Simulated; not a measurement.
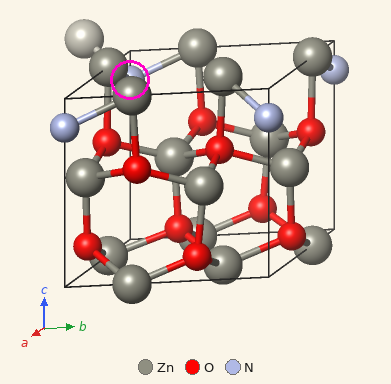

A ball-and-stick picture of a crystal structure, seen slightly off an axis. Thin lines show the conventional unit cell, with boundary atoms drawn in all their periodic places. The neighbours of the ringed atom that lie outside the box are added in fainter colours.

The lattice constants are a = 5.680 Å, b = 5.680 Å, c = 5.293 Å, α = 90.00°, β = 90.00°, γ = 120.00°.

Treated as bonds: N–Zn up to 2.51 Å, O–Zn up to 2.44 Å (cut-off distances).

**Which compound is drawn?**

Zn₆NO₆. The cell holds 6 Zn, 1 N, 6 O, counting shared atoms by their share.

**Which space group describes the structure?**

P31m (No. 157), with Zn on 3c, Zn on 3c, O on 3c, O on 3c and N on 1a.

The structure comes from a structure listed in the Materials Project, repeated into a supercell with a point defect put in. Later steps of the study changed the cell or its atoms. A calculation with the program used it as input.
